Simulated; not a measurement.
**Two runs on ZrS$_{2}$**

System: ZrS$_{2}$ (3 atoms in the cell).
Method of run A: DFT PBE+D3(BJ), scalar-relativistic, plane waves, PAW, no spin polarisation.

The structure derives from an entry of the Crystallography Open Database. Text and figures count atoms from 1; the logs count them from 0 in places.

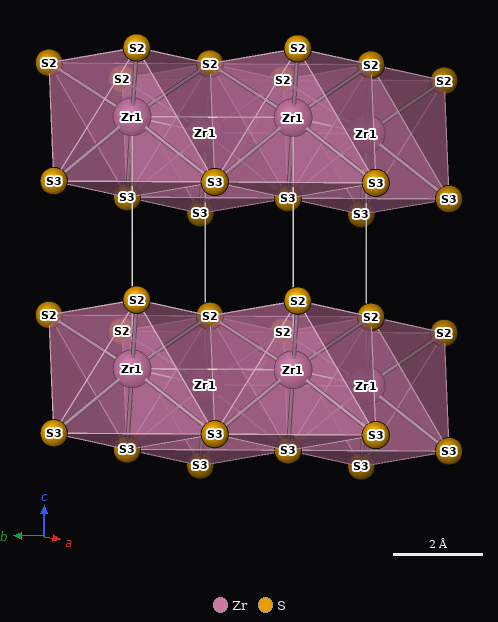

Fig. 1: The input geometry (polyhedral view of the cell of the calculation, seen at an oblique angle; polyhedra are completed across the faces of the cell; atoms are numbered from 1 in the order of the input).

### The input, run A
```yaml
crystal:
  lattice:
    - [3.6350197311, 0.0, 0.0]
    - [-1.8175098655, 3.1480194304, 0.0]
    - [0.0, 0.0, 5.7227453969]
  atoms:
    - { symbol: Zr, position: [0.0, 0.0, 0.0] }
    - { symbol: S, position: [0.3619024961, 0.680951248, 0.2342680858] }
    - { symbol: S, position: [0.6952358294, 0.3476179147, 0.7237773082] }
basis:
  ecutwfc: 420
kpoints:
  mp_grid: { grid: [12, 12, 6] }
hamiltonian:
  xc: pbe
  dispersion: d3bj
scf:
  occupations: { method: gaussian, width: 0.05 }
output:
  forces: true
  stress: true
  eigenvalues: true
```

Launched with:
```bash
dft run input.yaml --threads 1 --pin off --max-ram 2560MiB --backend cpu --events-out ev --progress --plain --runs-dir out
```

Hardware: 1 thread of AMD EPYC (Zen 3), 192 GiB of memory available, shared host.

### Output, shortened to warnings, some set-up lines, iterations and results (run A)
```
Basis set: ecut = 420 eV, 1255 PW (Γ), exchange–correlation on 50×50×80 points (8 copies of the dense FFT grid, shifted against one another)
Symmetry: 2 space group operations
k-points: 242 of 864 (time reversal used)
Initial density: superposition of atomic densities (neutral atoms: chi_scale 0, normalization atom), corrected by the library's trained network
[...]
SCF iter   1: F=—  HF=-5993.546382 eV  |F-HF|=—  |Δ(HF+E_count)|=         —  Δρ=1.50e-3  dr2=1.33e-3  ethr=1.77e-3  ⟨swp⟩=5.3  Hψ=21585  notcnv=0
SCF iter   2: F=—  HF=-5993.545486 eV  |F-HF|=—  |Δ(HF+E_count)|=   8.96e-4  Δρ=8.08e-4  dr2=3.29e-4  ethr=5.56e-6  ⟨swp⟩=2.2  Hψ=7501  notcnv=0
SCF iter   3: F=—  HF=-5993.545704 eV  |F-HF|=—  |Δ(HF+E_count)|=   2.18e-4  Δρ=1.36e-4  dr2=1.14e-5  ethr=1.37e-6  ⟨swp⟩=2.0  Hψ=5334  notcnv=0
SCF iter   4: F=—  HF=-5993.545708 eV  |F-HF|=—  |Δ(HF+E_count)|=   3.85e-6  Δρ=3.61e-5  dr2=1.32e-6  ethr=4.76e-8  ⟨swp⟩=2.0  Hψ=5807  notcnv=0
SCF iter   5: F=—  HF=-5993.545709 eV  |F-HF|=—  |Δ(HF+E_count)|=   7.28e-7  Δρ=1.05e-5  dr2=1.14e-7  ethr=5.51e-9  ⟨swp⟩=2.1  Hψ=5430  notcnv=0
SCF iter   6: F=-5993.545709 eV  HF=-5993.545709 eV  |F-HF|=2.18e-9  |Δ(HF+E_count)|=   1.18e-7  Δρ=3.51e-6  dr2=1.32e-8  ethr=4.17e-10  ⟨swp⟩=4.0  Hψ=12638  notcnv=0
SCF 1 converged in 6 iterations: F = -5993.545709 eV  dr2 = 1.32e-8
SCF converged after 6 iterations
Free energy (F): -5993.545709 eV
Harris-Foulkes:  -5993.545709 eV  (|F-HF|=2.18e-9)
Internal energy: -5993.545709 eV  (E = F + TS)
E sigma→0 (E₀):  -5993.545709 eV
Fermi energy:    8.103401 eV
--- Per-component energies (eV) ---
  E_band       = -152.527622
  E_kinetic    = 548.049441
  E_local      = -1227.809889  (includes V_loc(G=0)·N_el)
  E_nonlocal   = 134.875534
  E_hartree    = 424.647762
  E_xc         = -357.334901
  E_vxc        = -367.611665  (∫ρ·V_xc dr)
  E_paw        = -4153.943411  (= ΣΔE_a)
  E_vpaw       = -89.327603  (= ΣTr[D̂ρ^β])
  E_aug_tail   = 0.000027  (compensation charges beyond the density's cutoff)
  E_ewald      = -1360.940424
  E_disp       = -1.089847  (pairwise vdW)
  E_smearing   = -0.000000  (= −TS)
  E_closure    = -0.000000  (closes the sum)
  Σ components = -5993.545709   (vs F -5993.545709, Δ=0.00e0)
--- Forces (eV/Å), atoms counted from 1 ---
  atom   1  Zr     0.39177441     0.22619106    -1.80478026
  atom   2  S     -0.38073011    -0.21981463     0.98935537
  atom   3  S     -0.01104614    -0.00637749     0.81533992
  max |Σ_I F_I| component: 8.50e-5 eV/Å
--- Stress (GPa, compression-positive) ---
        1.561313       0.988812      -1.251327
        0.988812       0.419531      -0.722454
       -1.251327      -0.722454       0.029302
  P = ⅓ Tr σ = 0.6700 GPa (6.700 kbar)
```

For run B the input was changed thus:
```diff
+  hubbard: { sites: [{ species: Zr, l: d, u_eff: 8.0 }], double_counting: fll }
+  initial_density: { chi_scale: 0.3 }
```

How does run B compare with run A?

The total energies belong to different models, so their difference says nothing on which is more stable or more accurate. The gap on the mesh goes from 0.69 to 2.38 eV. The pressure goes from 0.67 to 9.40 GPa. The largest force goes from 1.861 to 2.508 eV/Å. U penalises partly filled orbitals: filled states of the shell move down and empty ones up, so the larger U gives the wider gap. The SCF takes 11 iterations against 6. On the same kind of shared host run B took about 1.9 times as long. The two runs start from different initial densities, which also moves the count.

### Output, shortened to warnings, some set-up lines, iterations and results (run B)
```
Basis set: ecut = 420 eV, 1255 PW (Γ), exchange–correlation on 50×50×80 points (8 copies of the dense FFT grid, shifted against one another)
Symmetry: 2 space group operations
k-points: 242 of 864 (time reversal used)
Initial density: superposition of atomic densities (chi_scale 0.3, normalization cell, long waves kept (reshape's long-wave potential 0.14 eV rms))
[...]
SCF iter   1: F=—  HF=-5994.082486 eV  |F-HF|=—  |Δ(HF+E_count)|=         —  Δρ=1.60e-1  dr2=5.83e1  ethr=3.10e-3  ⟨swp⟩=6.0  Hψ=22627  notcnv=0
SCF iter   2: F=—  HF=-5987.153010 eV  |F-HF|=—  |Δ(HF+E_count)|=    6.93e0  Δρ=4.10e-2  dr2=5.70e0  ethr=3.10e-3  ⟨swp⟩=3.8  Hψ=10941  notcnv=0  defer=2
SCF iter   3: F=—  HF=-5986.418966 eV  |F-HF|=—  |Δ(HF+E_count)|=   7.34e-1  Δρ=2.18e-2  dr2=9.65e-1  ethr=3.10e-3  ⟨swp⟩=3.4  Hψ=7786  notcnv=0  defer=2
SCF iter   4: F=—  HF=-5986.518583 eV  |F-HF|=—  |Δ(HF+E_count)|=   9.96e-2  Δρ=9.19e-3  dr2=9.75e-2  ethr=3.10e-3  ⟨swp⟩=3.1  Hψ=8229  notcnv=0
SCF iter   5: F=—  HF=-5986.526204 eV  |F-HF|=—  |Δ(HF+E_count)|=   7.62e-3  Δρ=2.85e-3  dr2=7.41e-3  ethr=4.06e-4  ⟨swp⟩=3.5  Hψ=7370  notcnv=0
SCF iter   6: F=—  HF=-5986.530984 eV  |F-HF|=—  |Δ(HF+E_count)|=   4.78e-3  Δρ=1.15e-3  dr2=1.57e-3  ethr=3.09e-5  ⟨swp⟩=3.1  Hψ=7864  notcnv=0
SCF iter   7: F=—  HF=-5986.531234 eV  |F-HF|=—  |Δ(HF+E_count)|=   2.50e-4  Δρ=8.60e-4  dr2=1.18e-3  ethr=6.55e-6  ⟨swp⟩=2.0  Hψ=5483  notcnv=0  defer=1
SCF iter   8: F=—  HF=-5986.531010 eV  |F-HF|=—  |Δ(HF+E_count)|=   2.25e-4  Δρ=3.03e-4  dr2=1.42e-4  ethr=4.92e-6  ⟨swp⟩=2.6  Hψ=5449  notcnv=0
SCF iter   9: F=—  HF=-5986.530998 eV  |F-HF|=—  |Δ(HF+E_count)|=   1.15e-5  Δρ=1.02e-4  dr2=1.67e-5  ethr=5.92e-7  ⟨swp⟩=2.8  Hψ=6603  notcnv=0  defer=1
SCF iter  10: F=—  HF=-5986.530999 eV  |F-HF|=—  |Δ(HF+E_count)|=   4.42e-7  Δρ=1.39e-5  dr2=2.89e-7  ethr=6.97e-8  ⟨swp⟩=2.2  Hψ=5588  notcnv=0
SCF iter  11: F=-5986.530999 eV  HF=-5986.530999 eV  |F-HF|=4.50e-9  |Δ(HF+E_count)|=   1.65e-7  Δρ=2.83e-6  dr2=7.77e-9  ethr=4.17e-10  ⟨swp⟩=8.0  Hψ=22925  notcnv=0
SCF 1 converged in 11 iterations: F = -5986.530999 eV  dr2 = 7.77e-9
SCF converged after 11 iterations
Free energy (F): -5986.530999 eV
Harris-Foulkes:  -5986.530999 eV  (|F-HF|=4.50e-9)
Internal energy: -5986.530999 eV  (E = F + TS)
E sigma→0 (E₀):  -5986.530999 eV
Fermi energy:    9.326898 eV
--- Per-component energies (eV) ---
  E_band       = -154.506421
  E_kinetic    = 550.590377
  E_local      = -1221.029556  (includes V_loc(G=0)·N_el)
  E_nonlocal   = 133.514709
  E_hartree    = 418.439373
  E_xc         = -358.839890
  E_vxc        = -369.426442  (∫ρ·V_xc dr)
  E_hubbard    = 6.239777  (on-site DFT+U / exact-exchange correction)
  E_vhub       = 3.581246  (the Hubbard potential's part of the band-sum identity)
  E_paw        = -4153.415544  (= ΣΔE_a)
  E_vpaw       = -88.617044  (= ΣTr[D̂ρ^β])
  E_aug_tail   = 0.000026  (compensation charges beyond the density's cutoff)
  E_ewald      = -1360.940424
  E_disp       = -1.089847  (pairwise vdW)
  E_smearing   = -0.000000  (= −TS)
  E_closure    = 0.000000  (closes the sum)
  Σ components = -5986.530999   (vs F -5986.530999, Δ=0.00e0)
--- Forces (eV/Å), atoms counted from 1 ---
  atom   1  Zr     0.86090327     0.49704274    -2.30228439
  atom   2  S     -0.63566370    -0.36700061     1.72727068
  atom   3  S     -0.22524179    -0.13004341     0.57496322
  max |Σ_I F_I| component: 5.05e-5 eV/Å
--- Stress (GPa, compression-positive) ---
       12.597977       1.024101      -1.225120
        1.024101      11.415447      -0.707323
       -1.225120      -0.707323       4.190108
  P = ⅓ Tr σ = 9.4012 GPa (94.012 kbar)
Occupation matrices written to [file]
```

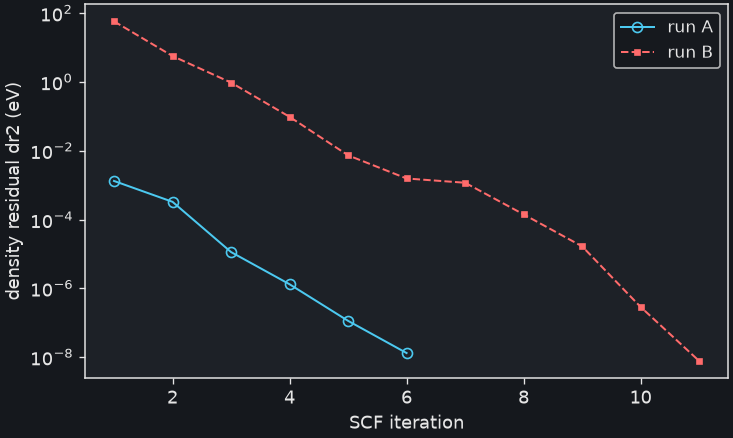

Fig. 2: Convergence of the two runs: density residual dr2 against the SCF iteration. Run A takes 6 iterations in all, and run B takes 11.

### The two runs side by side

```tsv
quantity	run A	run B
outcome	converged	converged
free energy per atom (eV)	−1997.8486	−1995.5103
gap on the mesh (eV)	0.69	2.38
pressure (GPa)	0.67	9.40
largest force (eV/Å)	1.861	2.508
SCF iterations	6	11
irreducible k-points	242	242
plane waves at Γ	1255	1255
wall time (shared host)	37 s	69 s
```
